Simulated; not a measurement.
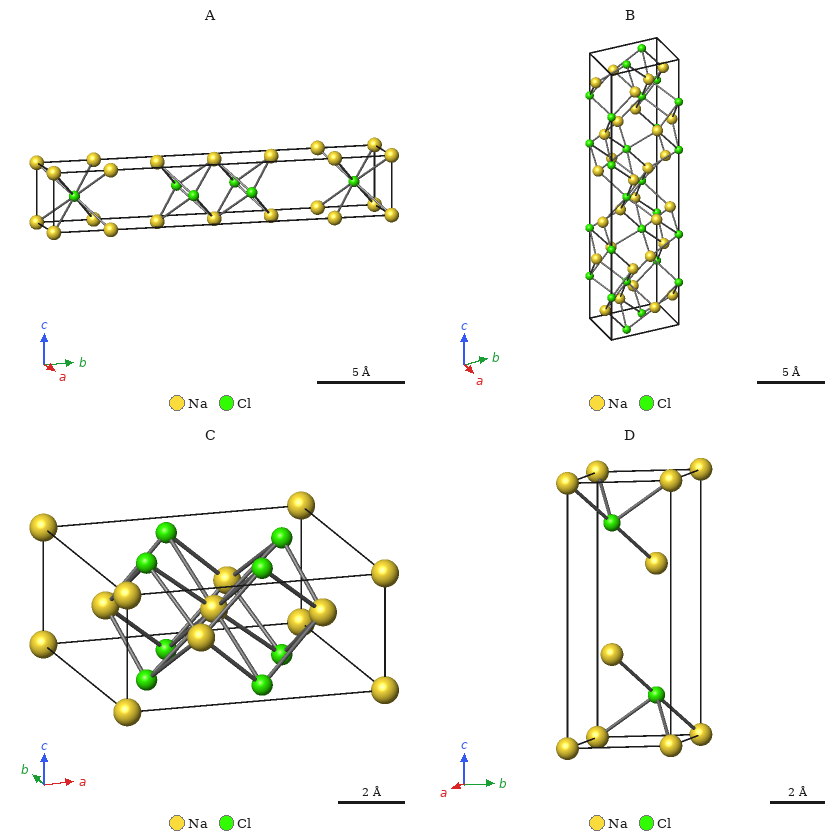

Four structures of Na$_{3}$Cl$_{2}$, each relaxed to rest (conventional cells in solid outline, small ones repeated, each panel with its own scale). Method: DFT PBE, scalar-relativistic, plane waves, PAW, without spin polarisation.

Name the structure in each panel.

A: 10 atoms a cell on a base-centred orthorhombic lattice, Cmmm; B: 30 atoms a cell on a rhombohedral (trigonal R) lattice, R-3c; C: 10 atoms a cell on a primitive tetragonal lattice, P4/m; D: 5 atoms a cell on a primitive hexagonal lattice, P-3m1.

Which of these is lowest in energy, and how far above it do the others lie?

D, then A (+104 meV/atom), B (+119 meV/atom) and C (+156 meV/atom), energies at zero smearing.

Collect the results in a table.

| panel | structure | E − E(lowest) (meV/atom) | volume (Å³/atom) | gap (eV) |
| --- | --- | --- | --- | --- |
| D | P-3m1 | 0 | 27.3 | metal |
| A | Cmmm | 104 | 25.3 | metal |
| B | R-3c | 119 | 29.5 | metal |
| C | P4/m | 156 | 24.9 | metal |

Some of these may be structure types tried for this composition rather than known phases, and the most stable form need not be among them. Gaps are taken on the k-mesh, the band path or extra points of each run.

Cost: 4 timed runs behind this (PBE cell relaxation; inputs of 5 to 10 atoms) took 63 s to 5.9 min of wall time each, on one thread of Arm Neoverse V1. Launch command: `dft run input.yaml --threads 1 --pin off --max-ram 2560MiB --backend cpu --events-out ev --progress --plain --runs-dir out`. The hosts were shared with other jobs. The program was a development build.
